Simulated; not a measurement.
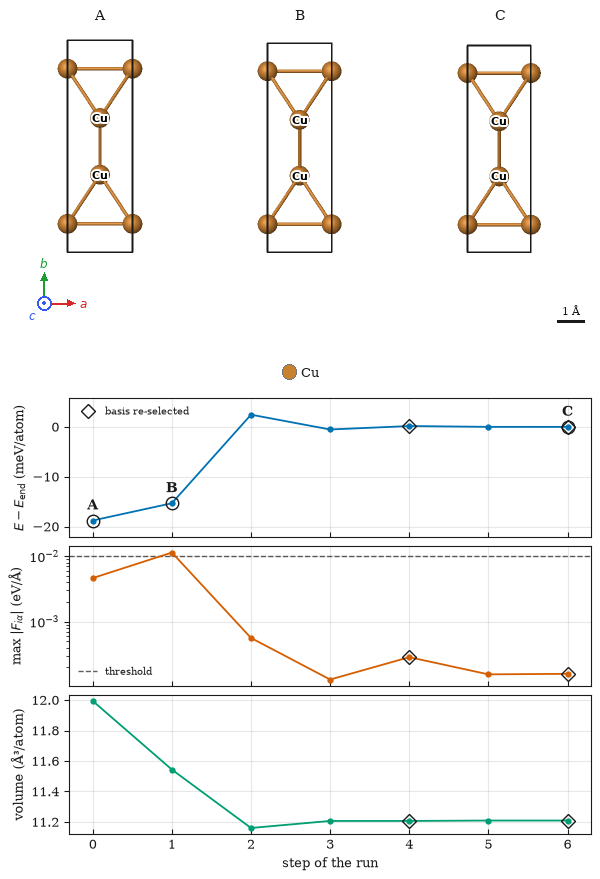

Frames of a relaxation of solid Cu (set up in Cmcm), marked on the history of the run. Style: ball-and-stick. Shown: the conventional cell (2 times the calculation's cell), along the c axis. Lengths and directions refer to the drawn axes.

The run lets cell and atoms move.

Method: Kohn-Sham DFT of a periodic cell, PBEsol, built-in PAW.

Input file:
```yaml
crystal:
  lattice:
    - [1.21846369, -3.9763780104, 0.0]
    - [1.21846369, 3.9763780104, 0.0]
    - [0.0, 0.0, 2.4754955235]
  atoms:
    - { symbol: Cu, position: [0.86613335, 0.13386665, 0.75] }
    - { symbol: Cu, position: [0.13386665, 0.86613335, 0.25] }
hamiltonian:
  xc: pbesol
  pseudopotentials: { kind: paw }
kpoints:
  mp_grid: { grid: [11, 11, 11] }
scf:
  occupations: { method: fermi_dirac, width: 0.05 }
output:
  forces: true
  stress: true
  eigenvalues: true
relax:
  f_tol: 0.01
  max_steps: 40
  cell: { stress_tol: 0.05, p_target: 10.0 }
```

Run as
```bash
dft run input.yaml --threads 2 --pin off --max-ram 5632MiB --backend cpu --events-out ev --progress --plain --runs-dir out
```

What happens along the run?

Answer. The largest moves relative to the cell, 0.005 Å, are those of Cu atoms. The drawn cell changes as follows: a 2.437 → 2.379 Å (−2.4 %), b 7.953 → 7.760 Å (−2.4 %), c 2.475 → 2.429 Å (−1.9 %); the volume changes by −6.5 %. Among the contacts that change: Cu–Cu 2.463 → 2.399 Å, Cu–Cu 2.437 → 2.379 Å, Cu–Cu 2.535 → 2.484 Å, Cu–Cu 2.475 → 2.429 Å. The space group stays Cmcm (No. 63). After 4 accepted moves (6 points after the start) the energy has risen by 18.8 meV per atom. With the target pressure of 10 GPa, the enthalpy E + pV changes by −30.2 meV per atom. Largest force component: 0.0046 eV/Å at the start, 0.00016 eV/Å at the end. The pressure goes from −1.53 to 10.00 GPa. At 2 points the geometry stayed and the basis and grid were re-selected for the new cell (energy shift of 0.7 meV per atom at most each time). The run took 27 s on 2 threads of Arm Neoverse V1 (shared host), peak memory 0.4 GiB. Energy changes below include the shifts from bases selected anew. From step 0 to 1: volume −3.8 %, energy +3.5 meV per atom. From step 1 to 6: volume −2.9 %, energy +15.3 meV per atom.
